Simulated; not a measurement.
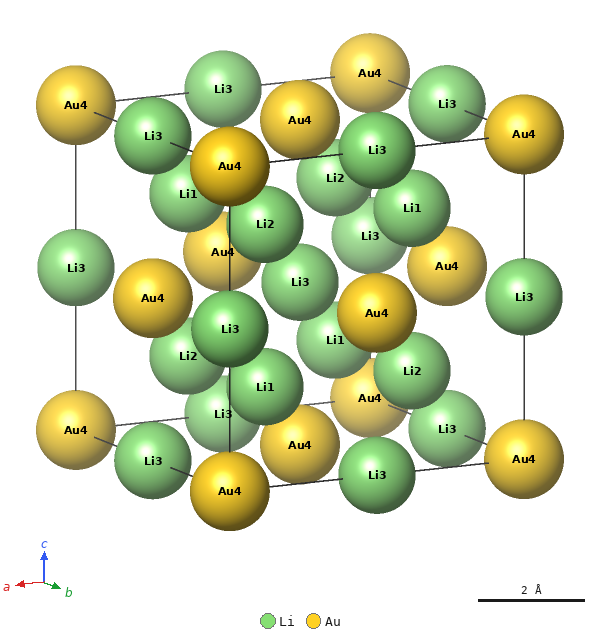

This is solid Li3Au (set up in Fm-3m). A spheres-only model of the conventional cell (4 times the calculation's cell), seen from a free direction. Lengths and directions refer to the drawn axes.

Method: DFT, PBEsol, all-electron PAW with datasets made for the crystal, scalar-relativistic. Settings: plane-wave cutoff 260 eV; k-point mesh 10 × 10 × 10; occupations fermi dirac; smearing width 0.03 eV; no spin polarisation.

Change: The cell is strained by 0.0 % along c and −1.0 % across it (volume −2.0 %), the atoms keeping their fractional coordinates. No relaxation follows.

Q: What is the effect?

A: Energy change: −2.0 meV per atom. Pressure: −1.4 GPa before, −0.7 GPa after. All forces vanish by symmetry. Some distances before and after: Li–Li 2.729 → 2.711 Å, Au–Li 2.729 → 2.711 Å. The space group (tolerance 0.01 Å) goes from Fm-3m (No. 225) to I4/mmm (No. 139).

Of two timed runs behind this (inputs of 4 atoms), the shorter took 13 s of wall time and the longer 14 s, on one thread of Arm Neoverse V1. The hosts were shared, and the program was a development build.
